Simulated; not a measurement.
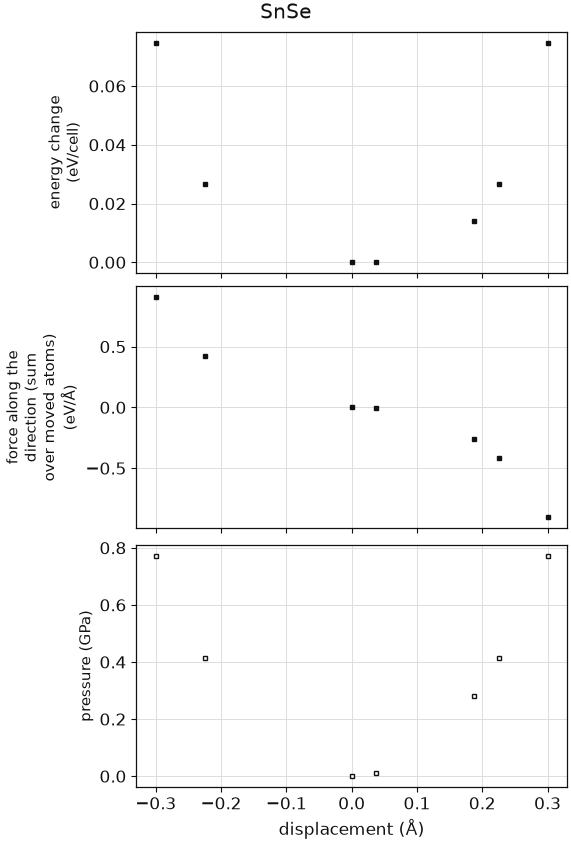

Plotted: energy change, force along the direction (sum over moved atoms) and pressure against displacement for SnSe, space group P4/nmm (No. 129).

Starting cell:
```xyz
4
Lattice="4.1899 0.0000 0.0000 0.0000 4.1899 0.0000 0.0000 0.0000 10.9796" Properties=species:S:1:pos:R:3 pbc="T T T"
Sn    2.0949    0.0000    4.1521
Sn    0.0000    2.0949    6.8275
Se    2.0949    0.0000    6.8269
Se    0.0000    2.0949    4.1527
```

Calculation: all atoms of one element of a crystal moved along a line, all else fixed, by plane-wave density functional theory with PAW datasets, free energies less that of the undisturbed cell, pressure positive in compression; scalar-relativistic. Level: LDA, no spin polarisation.

```tsv
setting	value
wave cutoff	420 eV
k mesh	6×6×4
occupations	Gaussian
smearing width	0.05 eV
k shift	(0, 0, 0) (mesh steps)
start	relaxed
moved element	Sn
direction	(0.7071, 0.7071, 0) (Cartesian unit vector)
```

The points at displacement −0.225, −0.075, 0.15 and 0.3 follow from computed ones by symmetry.

The points at displacement −0.1500 Å, −0.0750 Å, 0.0750 Å, 0.1125 Å, 0.1500 Å and 0.2625 Å are left out of the plot. What values does the calculation give there?

| displacement (Å) | energy change (eV/cell) | force along the direction (sum over moved atoms) (eV/Å) | pressure (GPa) |
| --- | --- | --- | --- |
| −0.1500 | 0.0066 | 0.15 | 0.178 |
| −0.0750 | 0.0008 | 0.03 | 0.045 |
| 0.0750 | 0.0008 | −0.03 | 0.045 |
| 0.1125 | 0.0026 | −0.07 | 0.100 |
| 0.1500 | 0.0066 | −0.15 | 0.178 |
| 0.2625 | 0.0462 | −0.63 | 0.576 |

Run times: 9 of the runs behind this (LDA single point; inputs of 4 atoms) took 15 to 27 s of wall time each (median 21 s), on one thread of Intel Xeon Platinum 8259CL (Skylake/Cascade Lake). Launch command: `dft run input.yaml --threads 1 --pin off --max-ram 2560MiB --backend cpu --events-out ev --progress --plain --runs-dir out`. The hosts were shared, so the times are rough. The program was a development build.
